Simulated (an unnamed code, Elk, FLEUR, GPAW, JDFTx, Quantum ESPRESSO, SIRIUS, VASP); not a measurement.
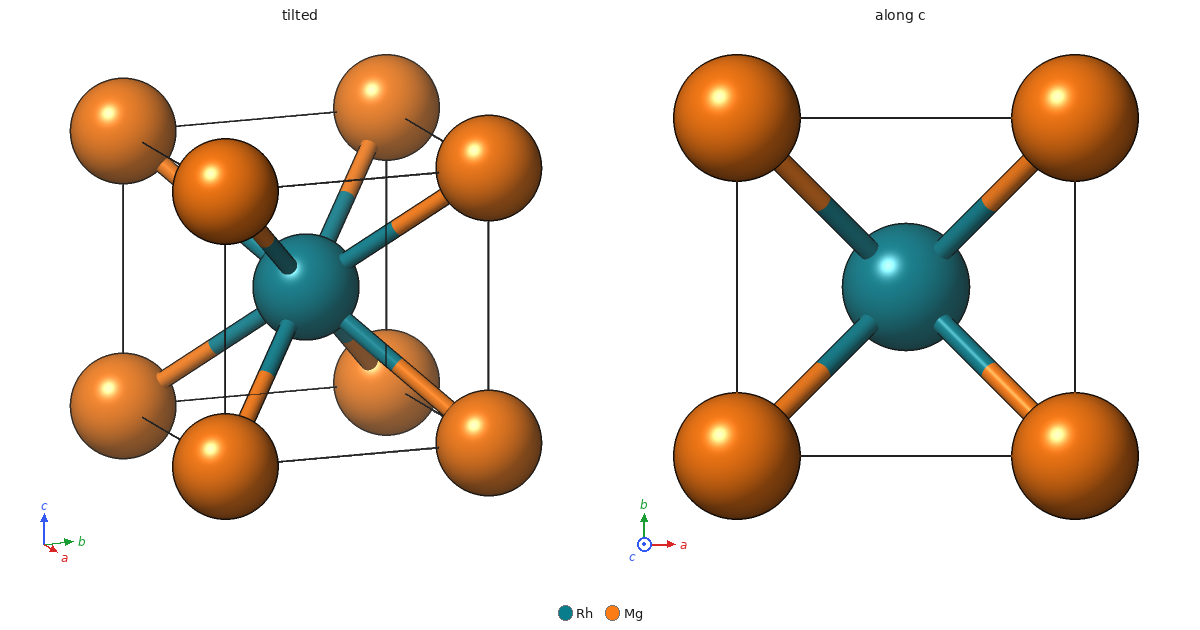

MgRh, caesium chloride (CsCl, B2) type, space group Pm-3m (No. 221), a = 3.099 Å, b = 3.099 Å, c = 3.099 Å, α = 90.00°, β = 90.00°, γ = 90.00° (14.88 Å³/atom). Ball-and-stick model, viewed slightly off an axis and along the c axis. Lines trace the edges of the conventional unit cell. The cell is a structure as deposited in the Crystallography Open Database.

The cell was scaled uniformly, at fixed shape and fractional positions, in eight programs or potential sets. Alike in all runs: functional PBE; k mesh 9 × 9 × 9 on the run's cell of 2 atoms; occupations fermi-dirac, width 0.05 eV; no spin polarisation; no spin-orbit coupling.

Energies from VASP (PBE potentials, release 64 Rh_pv, Mg):

| volume (Å³/atom) | E − E(lowest point) (meV/atom) |
| --- | --- |
| 13.991 | 40.98 |
| 14.289 | 22.42 |
| 14.586 | 9.81 |
| 14.884 | 2.52 |
| 15.182 | 0.00 |
| 15.479 | 1.76 |
| 15.777 | 7.37 |

Q: What equilibrium volume and bulk modulus do these points give?

A: V0 = 15.20 Å³/atom (a0 = 3.121 Å), B0 = 117 GPa and B0′ = 4.6. V0 lies 2.1 % above the volume of the cell as given.

The same fit in all programs:

```tsv
program	V0 (Å³/atom)	a0 (Å)	B0 (GPa)	B0′
VASP (PBE potentials, release 64 Rh_pv, Mg)	15.20	3.121	117	4.6
FLEUR (all-electron)	15.20	3.121	116	4.5
Elk (all-electron)	15.20	3.121	116	4.5
unnamed-code LAPW (all-electron)	15.20	3.121	116	4.5
JDFTx (PseudoDojo 0.5 standard)	15.24	3.124	115	4.5
SIRIUS (PseudoDojo 0.4.1 standard)	?	?	?	?
GPAW (PAW data 1.2.1)	15.29	3.127	115	4.5
Quantum ESPRESSO (SSSP 1.3 efficiency)	15.17	3.119	117	4.5
```

Q: Estimate the row of SIRIUS (PseudoDojo 0.4.1 standard).

A: V0 = 15.23 Å³/atom, a0 = 3.123 Å, B0 = 116 GPa and B0′ = 4.5. The other rows span 15.17 to 15.29 Å³/atom and 115 to 117 GPa.

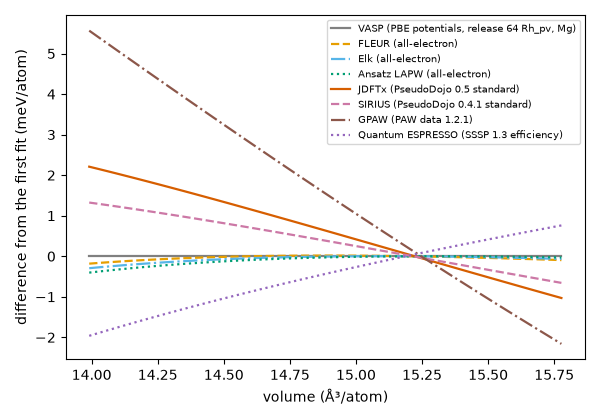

Each fitted curve, counted from its own minimum, less that of VASP (PBE potentials, release 64 Rh_pv, Mg). With one functional throughout, the spread comes from potentials, basis sets and numerical settings; B0′ is uncertain by a few tenths over so narrow a range.

Wall time of the runs with 2 atoms in the input: PBE equation of state in the unnamed code, 1.7 min on one thread. The hosts were shared, and the unnamed code was a development build. The version of Quantum ESPRESSO was 7.5.
